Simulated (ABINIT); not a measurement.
**Single-point calculation, with input and output: ZrS (part 1 of 2)**

- system: ZrS (Fm-3m, 2 atoms in the cell)
- method: Kohn-Sham DFT of a periodic cell, PBE, JTH PAW PBE v2.0, no spin polarisation (ABINIT 10.8.3)

The structure derives from an entry of the Crystallography Open Database.

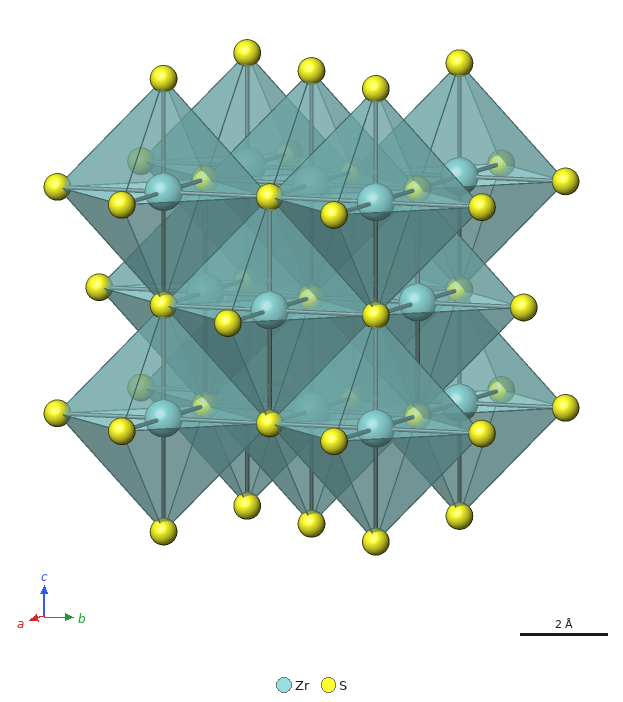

Figure 1. The structure as given in the input (polyhedral view of the cell 4 times as large as that of the calculation, set on its symmetry axes, seen slightly off an axis; polyhedra are completed across the faces of the cell).

## Summary

| quantity | value |
| --- | --- |
| outcome | converged |
| space group (tolerance 0.01 Å) | Fm-3m (225) |
| electrons treated | 18 |
| free energy | −1576.5535 eV |
| Fermi energy | 12.369 eV |
| gap on the k-point mesh | none (metallic) |
| pressure | −2.26 GPa |
| largest force (length of the vector) | under 0.001 eV/Å |
| hardware | 1 thread of Arm Neoverse V1, 24 GiB of memory available, shared host |
| wall time | 6.1 s |
| peak memory | 0.12 GiB |

## Notes

The k-point mesh may be coarse for a cell of this size, so the results may not be converged.

## Input file
```
# Pseudopotentials
pp_dirpath "./"
pseudos "Zr.GGA_PBE-JTH.xml, S.GGA_PBE-JTH.xml"

# Structure
acell 3*1.0
rprim
     0.0000000000     4.9605310771     4.9605310771
     4.9605310771     0.0000000000     4.9605310771
     4.9605310771     4.9605310771     0.0000000000
ntypat 2
znucl 40 16
natom 2
typat 1 2
xcart
     0.0000000000     0.0000000000     0.0000000000
     2.6250000000     2.6250000000     2.6250000000 Angstrom

# Plane-wave basis
ecut 20.0
pawecutdg 40.0

# k points
kptopt 1
ngkpt 4 4 4
nshiftk 1
shiftk 0.0 0.0 0.0

# Exchange and correlation
ixc 11

# Bands and occupations
nband 13
occopt 3
tsmear 0.05 eV

# SCF cycle
nstep 100
tolvrs 1.0e-9

# Output
iomode 3
prtwf 0
prtden 0
prteig 0
prtebands 0
enunit 2
prtvol 2
```

Launched with:
```bash
abinit run.abi > log 2>&1
```

## What the program printed
```
.Version 10.8.3 of ABINIT
 Symmetries : space group Fm -3 m (#225); Bravais cF (face-center cubic)
================================================================================
 Values of the parameters that define the memory need of the present run
     intxc =       0    ionmov =       0      iscf =      17    lmnmax =      18
     lnmax =       6     mgfft =      30  mpssoang =       3    mqgrid =    3001
     natom =       2  nloc_mem =       2    nspden =       1   nspinor =       1
    nsppol =       1      nsym =      48    n1xccc =       1    ntypat =       2
    occopt =       3   xclevel =       2
       mpw =        1051          nfft =       27000          nkpt =           8
 PAW method is used; the additional fine FFT grid is defined by:
   mgfftf=        40    nfftf =     64000
================================================================================
================================================================================

--------------------------------------------------------------------------------
------------- Echo of variables that govern the present computation ------------
--------------------------------------------------------------------------------
 -outvars: echo values of preprocessed input variables --------
            acell      1.0000000000E+00  1.0000000000E+00  1.0000000000E+00 Bohr
              amu      9.12240000E+01  3.20660000E+01
             ecut      2.00000000E+01 Hartree
           enunit           2
              ixc          11
         kptrlatt        4    0    0      0    4    0      0    0    4
          kptrlen      2.80610013E+01
            natom           2
            nband          13
            ngfft          30      30      30
          ngfftdg          40      40      40
             nkpt           8
            nstep         100
             nsym          48
           ntypat           2
           occopt           3
        pawecutdg      4.00000000E+01 Hartree
         pawxcdev           0
           prtden           0
        prtebands           0
           prteig           0
           prtvol           2
            prtwf           0
            rprim      0.0000000000E+00  4.9605310771E+00  4.9605310771E+00
                       4.9605310771E+00  0.0000000000E+00  4.9605310771E+00
                       4.9605310771E+00  4.9605310771E+00  0.0000000000E+00
          spgroup         225
           tolvrs      1.00000000E-09
           tsmear      1.83746611E-03 Hartree
            typat      1  2
           useylm           1
           xangst      0.0000000000E+00  0.0000000000E+00  0.0000000000E+00
                       2.6249999982E+00  2.6249999982E+00  2.6249999982E+00
            xcart      0.0000000000E+00  0.0000000000E+00  0.0000000000E+00
                       4.9605310771E+00  4.9605310771E+00  4.9605310771E+00
             xred      0.0000000000E+00  0.0000000000E+00  0.0000000000E+00
                       5.0000000000E-01  5.0000000000E-01  5.0000000000E-01
            znucl       40.00000   16.00000

================================================================================

 chkinp: Checking input parameters for consistency.

================================================================================
== DATASET  1 ==================================================================

--- !DatasetInfo
iteration_state: {dtset: 1, }
dimensions: {natom: 2, nkpt: 8, mband: 13, nsppol: 1, nspinor: 1, nspden: 1, mpw: 1051, }
cutoff_energies: {ecut:  20.0, pawecutdg:  40.0, }
electrons: {nelect:   1.80000000E+01, charge:   0.00000000E+00, occopt:   3.00000000E+00, tsmear:   1.83746611E-03, }
meta: {optdriver: 0, ionmov: 0, optcell: 0, iscf: 17, paral_kgb: 0, }
...

 Exchange-correlation functional for the present dataset will be:
  GGA: Perdew-Burke-Ernzerhof functional - ixc=11
  J.P.Perdew, K.Burke, M.Ernzerhof, PRL 77, 3865 (1996)

 Real(R)+Recip(G) space primitive vectors, cartesian coordinates (Bohr,Bohr^-1):
 R(1)=  0.0000000  4.9605311  4.9605311  G(1)= -0.1007957  0.1007957  0.1007957
 R(2)=  4.9605311  0.0000000  4.9605311  G(2)=  0.1007957 -0.1007957  0.1007957
 R(3)=  4.9605311  4.9605311  0.0000000  G(3)=  0.1007957  0.1007957 -0.1007957
 Unit cell volume ucvol=  2.4412627E+02 bohr^3
 Angles (23,13,12)=  6.00000000E+01  6.00000000E+01  6.00000000E+01 degrees

 Coarse grid specifications (used for wave-functions):

 getcut: wavevector=  0.0000  0.0000  0.0000  ngfft=  30  30  30
         ecut(hartree)=     20.000   => boxcut(ratio)=   2.12657

 Fine grid specifications (used for densities):

 getcut: wavevector=  0.0000  0.0000  0.0000  ngfft=  40  40  40
         ecut(hartree)=     40.000   => boxcut(ratio)=   2.00273

--- Pseudopotential description ------------------------------------------------
- pspini: atom type   1  psp file is ./Zr.GGA_PBE-JTH.xml
 Pseudopotential format is: paw10
 basis_size (lnmax)=  6 (lmn_size= 18), orbitals=   0   0   1   1   2   2
 Spheres core radius: rc_sph= 2.22030268
 Shapefunction is BESSEL type: shapef(r,l)=aa(1,l)*jl(q(1,l)*r)+aa(2,l)*jl(q(2,l)*r)
 Radius for shape functions =  2.22030268
 Compensation charge density is not taken into account in XC energy/potential

- pspini: atom type   2  psp file is ./S.GGA_PBE-JTH.xml
 Pseudopotential format is: paw10
 basis_size (lnmax)=  4 (lmn_size=  8), orbitals=   0   0   1   1
 Spheres core radius: rc_sph= 1.90380259
 Shapefunction is SIN type: shapef(r)=[sin(pi*r/rshp)/(pi*r/rshp)]**2
 Radius for shape functions =  1.40128485
 Compensation charge density is not taken into account in XC energy/potential

   3.39016344E+02                                ecore*ucvol(ha*bohr**3)
--------------------------------------------------------------------------------

================================================================================

--- !BeginCycle
iteration_state: {dtset: 1, }
solver: {iscf: 17, nstep: 100, nline: 4, wfoptalg: 10, }
tolerances: {tolvrs: 1.00E-09, }
...

     iter   Etot(hartree)      deltaE(h)  residm     nres2
 ETOT  1  -57.855278966396    -5.786E+01 2.693E-01 6.628E+00
 ETOT  2  -57.936701641150    -8.142E-02 8.322E-02 1.131E+00
 ETOT  3  -57.937262960268    -5.613E-04 2.593E-03 2.925E-01
 ETOT  4  -57.937265895457    -2.935E-06 1.090E-03 2.144E-03
 ETOT  5  -57.937269741810    -3.846E-06 4.376E-05 5.707E-04
 ETOT  6  -57.937270957428    -1.216E-06 2.557E-05 9.208E-06
 ETOT  7  -57.937270934494     2.293E-08 7.264E-06 1.093E-06
 ETOT  8  -57.937270936818    -2.324E-09 1.736E-05 2.306E-08
 ETOT  9  -57.937270936762     5.538E-11 1.201E-05 3.097E-09
 ETOT 10  -57.937270936756     6.445E-12 2.801E-05 8.034E-11

 At SCF step   10       nres2   =  8.03E-11 < tolvrs=  1.00E-09 =>converged.

 Cartesian components of stress tensor (hartree/bohr^3)
  sigma(1 1)=  7.68307383E-05  sigma(3 2)=  0.00000000E+00
  sigma(2 2)=  7.68307383E-05  sigma(3 1)=  0.00000000E+00
  sigma(3 3)=  7.68307383E-05  sigma(2 1)=  0.00000000E+00

--- !ResultsGS
iteration_state: {dtset: 1, }
comment   : Summary of ground state results
lattice_vectors:
- [  0.0000000,   4.9605311,   4.9605311, ]
- [  4.9605311,   0.0000000,   4.9605311, ]
- [  4.9605311,   4.9605311,   0.0000000, ]
lattice_lengths: [   7.01525,    7.01525,    7.01525, ]
lattice_angles: [ 60.000,  60.000,  60.000, ] # degrees, (23, 13, 12)
lattice_volume:   2.4412627E+02
convergence: {deltae:  6.445E-12, res2:  8.034E-11, residm:  2.801E-05, diffor: null, }
etotal    :  -5.79372709E+01
entropy   :   0.00000000E+00
fermie    :   4.54534259E-01
cartesian_stress_tensor: # hartree/bohr^3
- [  7.68307383E-05,   0.00000000E+00,   0.00000000E+00, ]
- [  0.00000000E+00,   7.68307383E-05,   0.00000000E+00, ]
- [  0.00000000E+00,   0.00000000E+00,   7.68307383E-05, ]
pressure_GPa:  -2.2604E+00
xred      :
- [  0.0000E+00,   0.0000E+00,   0.0000E+00, Zr]
- [  5.0000E-01,   5.0000E-01,   5.0000E-01,  S]
cartesian_forces: # hartree/bohr
- [ -0.00000000E+00,  -0.00000000E+00,  -0.00000000E+00, ]
- [ -0.00000000E+00,  -0.00000000E+00,  -0.00000000E+00, ]
force_length_stats: {min:   0.00000000E+00, max:   0.00000000E+00, mean:   0.00000000E+00, }
...

 Integrated electronic density in atomic spheres:
 ------------------------------------------------
 Atom  Sphere_radius  Integrated_density
    1        2.22030          9.06726455
    2        1.90380          3.67315576

================================================================================

 ----iterations are completed or convergence reached----
```
